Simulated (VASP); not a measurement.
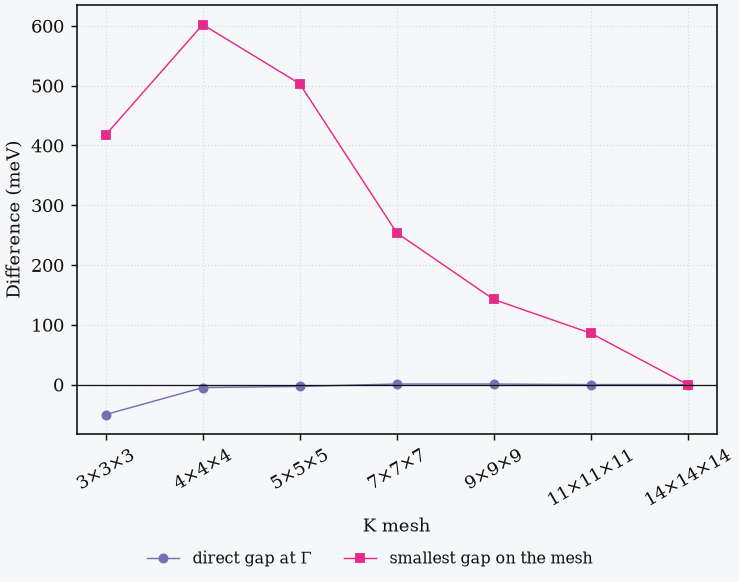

Gaps of BN, space group R3m (No. 160), 2 atoms in the primitive cell (a = 2.502 Å, c = 10.119 Å (hexagonal axes)) as the k mesh is raised, all else fixed. The plot shows differences from the last run. The cell is at 4 GPa in PBE. Method: PBE, VASP PAW PBE potentials, release 64 (N, B), no spin polarisation, no spin-orbit coupling, 520 eV cutoff, Gaussian smearing of 0.02 eV (VASP).

Which k mesh is enough for 10 meV?

Answer. The direct gap at Γ starts −50 meV from the last run and stays within 10 meV of it from 4×4×4 on. The smallest gap on the mesh also hangs on how near the points fall to the band edges: over the last three meshes it lies between 4.233 and 4.375 eV, so it isn't settled to 10 meV.

```
  k mesh  direct gap at Γ (eV)  smallest gap on the mesh (eV)
   3×3×3                 6.406                          4.651
   4×4×4                 6.451                          4.835
   5×5×5                 6.453                          4.736
   7×7×7                 6.457                          4.487
   9×9×9                 6.457                          4.375
11×11×11                 6.456                          4.319
14×14×14                 6.456                          4.233
```

LDA, GGA and most meta-GGA functionals understate gaps. The usual form of BN is layered hexagonal.

Timing: 7 timed runs behind this (PBE single point; inputs of 2 atoms) took 8.4 s to 2 min of wall time each (median 21 s), on one MPI rank of Intel Xeon Platinum 8175M (Skylake/Cascade Lake). Launch command: `mpirun -np 1 vasp_std > vasp.out`. The hosts were shared with other jobs.
